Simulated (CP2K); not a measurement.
# A series of single points on CrSe2

System: CrSe2 (P-3m1, 3 atoms in the cell).
Method: Kohn-Sham DFT of a periodic cell, PBE, GTH-PBE with UZH-TZVP basis, spin-polarised (CP2K 2026.2).

The 6 runs differ only in the geometry, by an even scaling of the cell at fixed fractional positions. The structure derives from a Materials Project entry.

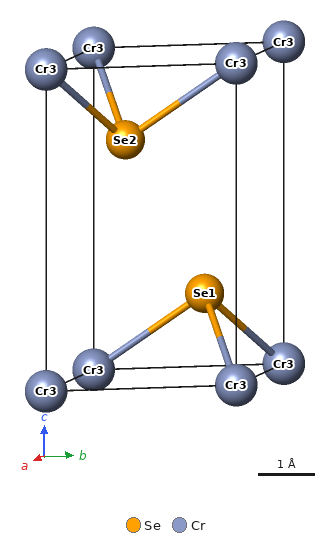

Figure 1. The structure of run 4 (ball-and-stick view of the cell of the calculation, seen slightly off an axis; atoms are numbered from 1 in the order of the input).

## Input of run 4
```
&GLOBAL
  PROJECT crse2_eos
  RUN_TYPE ENERGY_FORCE
  PRINT_LEVEL LOW
&END GLOBAL
&FORCE_EVAL
  METHOD QS
  STRESS_TENSOR ANALYTICAL
  &DFT
    BASIS_SET_FILE_NAME BASIS_MOLOPT_UZH
    POTENTIAL_FILE_NAME POTENTIAL_UZH
    UKS T
    MULTIPLICITY 5
    WFN_RESTART_FILE_NAME previous-RESTART.kp
    &MGRID
      CUTOFF 450
      REL_CUTOFF 60
      NGRIDS 5
    &END MGRID
    &QS
      METHOD GPW
      EPS_DEFAULT 1.0E-10
    &END QS
    &KPOINTS
      SCHEME MONKHORST-PACK 9 9 5
      GAMMA_CENTERED T
      SYMMETRY T
      SYMMETRY_BACKEND SPGLIB
    &END KPOINTS
    &SCF
      SCF_GUESS RESTART
      EPS_SCF 1.0E-6
      MAX_SCF 150
      ADDED_MOS 15 19
      CHOLESKY OFF
      EPS_EIGVAL 1.0E-7
      &DIAGONALIZATION ON
        ALGORITHM STANDARD
      &END DIAGONALIZATION
      &MIXING ON
        METHOD BROYDEN_MIXING
        ALPHA 0.2
        BETA 1.5
        NBUFFER 10
      &END MIXING
      &SMEAR ON
        METHOD FERMI_DIRAC
        ELECTRONIC_TEMPERATURE 580.23
      &END SMEAR
    &END SCF
    &XC
      &XC_FUNCTIONAL PBE
      &END XC_FUNCTIONAL
    &END XC
    &PRINT
      &KPOINTS ON
      &END KPOINTS
      &MULLIKEN ON
      &END MULLIKEN
      &MO ON
        ENERGIES T
        OCCUPATION_NUMBERS T
        &EACH
          QS_SCF 0
        &END EACH
        ADD_LAST NUMERIC
      &END MO
    &END PRINT
  &END DFT
  &SUBSYS
    &CELL
      A 3.5514311587 0.0000000000 0.0000000000
      B -1.7757155794 3.0756296032 0.0000000000
      C 0.0000000000 0.0000000000 5.8112599430
      PERIODIC XYZ
    &END CELL
    &COORD
      SCALED
      Se  0.3333333333 0.6666666667 0.2471489900
      Se  0.6666666667 0.3333333333 0.7528510100
      Cr  0.0000000000 0.0000000000 0.0000000000
    &END COORD
    &KIND Se
      BASIS_SET TZVP-MOLOPT-PBE-GTH-q6
      POTENTIAL GTH-PBE-q6
    &END KIND
    &KIND Cr
      BASIS_SET TZVP-MOLOPT-PBE-GTH-q14
      POTENTIAL GTH-PBE-q14
      MAGNETIZATION 3.0
    &END KIND
    &PRINT
      &ATOMIC_COORDINATES ON
      &END ATOMIC_COORDINATES
      &CELL ON
      &END CELL
    &END PRINT
  &END SUBSYS
  &PRINT
    &FORCES ON
    &END FORCES
    &STRESS_TENSOR ON
    &END STRESS_TENSOR
  &END PRINT
&END FORCE_EVAL
```

Command:
```bash
OMP_NUM_THREADS=1 cp2k.psmp -i crse2_eos.inp -o crse2_eos.out
```

Run 5 differs from it as follows:
```diff
-      A 3.5514311587 0.0000000000 0.0000000000
-      B -1.7757155794 3.0756296032 0.0000000000
-      C 0.0000000000 0.0000000000 5.8112599430
+      A 3.5744930462 0.0000000000 0.0000000000
+      B -1.7872465231 3.0956017836 0.0000000000
+      C 0.0000000000 0.0000000000 5.8489964546
```

## Results, with one run withheld

| run | volume per atom (Å³) | free energy per atom, from the lowest run given (meV) | pressure (GPa) |
| --- | --- | --- | --- |
| 1 | 19.499 | 39.25 | 7.74 |
| 2 | 19.914 | 22.04 | 5.59 |
| 3 | 20.329 | 10.11 | 3.66 |
| 4 | 21.159 | 0.00 | 0.36 |
| 5 | 21.573 | ? | ? |
| 6 | 21.988 | 5.25 | −2.29 |

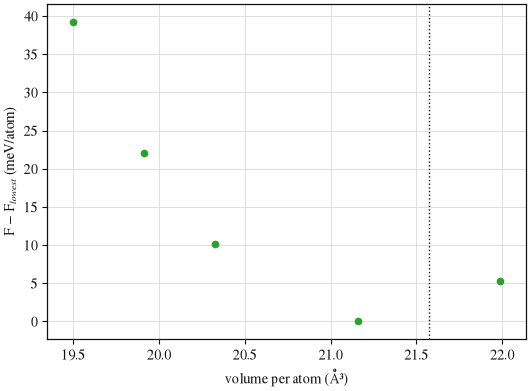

Figure 2. Free energy per atom of the runs given; the dotted line marks run 5.

Fit the runs given and predict run 5.

A cubic polynomial in V^(−2/3) (the Birch–Murnaghan form), fitted to the 5 runs given, misses them by under 0.01 meV per atom. With x = V^(−2/3) − 0.13331 Å⁻², it reads F = 5.8099 + 3940.9 x + 6.5836e+05 x² + 1.0703e+06 x³ (meV per atom). At run 5 it gives 0.90 meV per atom, and the run itself gives 0.91. The slope of the fit gives a pressure −dF/dV of −1.04 GPa there, and the run prints −1.04 GPa. The fit has its minimum at 21.262 Å³ per atom, where V d²F/dV² gives 73.8 GPa. Cell shape and fractional positions are held, so this is the stiffness under even scaling; the relaxed bulk modulus wasn't computed and can be far lower in a crystal of layers, chains or molecules like this one.

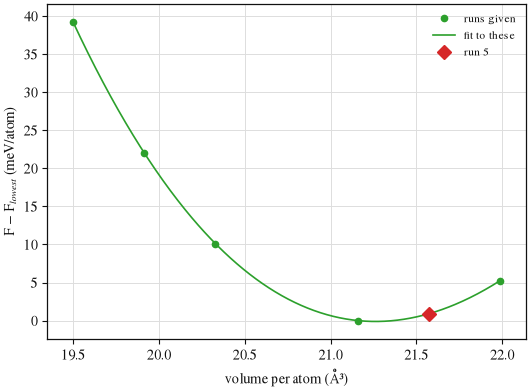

Figure 3. The fit and the withheld run.

## Some lines of the output (run 5)
```
[...]
 CELL| Volume [angstrom^3]:                                            64.720357
 CELL_REF| Volume [angstrom^3]:                                        64.720357
                        Smear method:                                FERMI_DIRAC
  Step     Update method      Time    Convergence         Total energy    Change
  Fermi energy:                                                 0.19208324088311
  Total energy:                                              -106.19969193625613
  Total energy (extrapolated to T->0):                       -106.19940265132836
 MO| E(Fermi):            0.192083 a.u.          5.226851 eV
 MO| Band gap:            0.004405 a.u.          0.119877 eV
 MO| Band gap:            0.013146 a.u.          0.357713 eV
 MO| Band gap:            0.013300 a.u.          0.361907 eV
 MO| Band gap:            0.022946 a.u.          0.624406 eV
```

Run times: 6 timed runs behind this (PBE single point; inputs of 3 atoms) took 2.6 to 5.3 min of wall time each (median 4.2 min), on one thread of Intel Xeon Platinum 8488C (Sapphire Rapids). The hosts were shared, so the times are rough.
